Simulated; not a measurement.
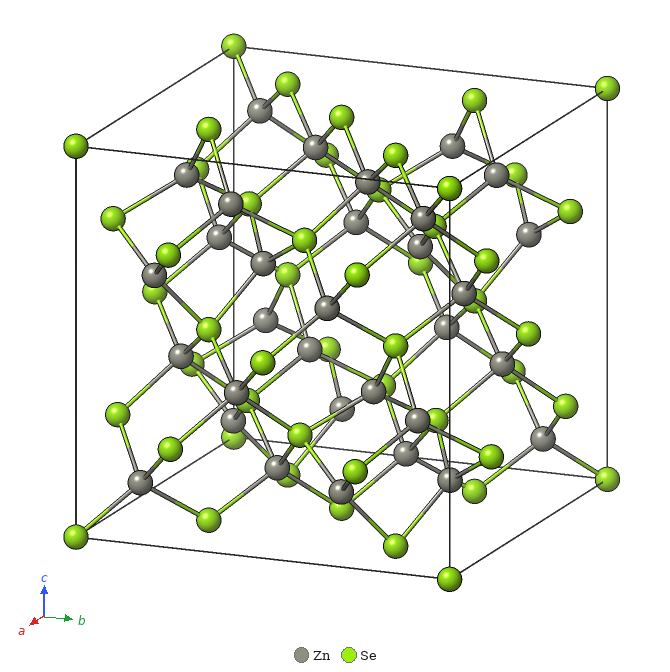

View slightly off an axis, drawn as a ball-and-stick model. The box is the conventional unit cell; atoms on or close to its faces, edges and corners are drawn wherever they repeat.

Pairs joined by sticks: Se–Zn up to 3.00 Å (cut-off distances).

The composition is Zn8Se7.

**What does the coordination shell of Se look like?**

Each Se has four Zn in a distorted tetrahedral arrangement.

**Does the bonding give isolated units, chains, sheets or a framework?**

The bonds build a three-dimensional framework.

Starting structure: a structure as deposited in the Crystallography Open Database. Later steps of the study changed the cell or its atoms. It was set up as input for a calculation with the program.

Run time: the PBEsol path search behind this (15 atoms in its input) lasted 7.9 min of wall time on 4 threads of Intel Xeon Platinum 8488C (Sapphire Rapids), with a peak memory of 2.8 GiB. The host was shared with other jobs. The program was a development build.
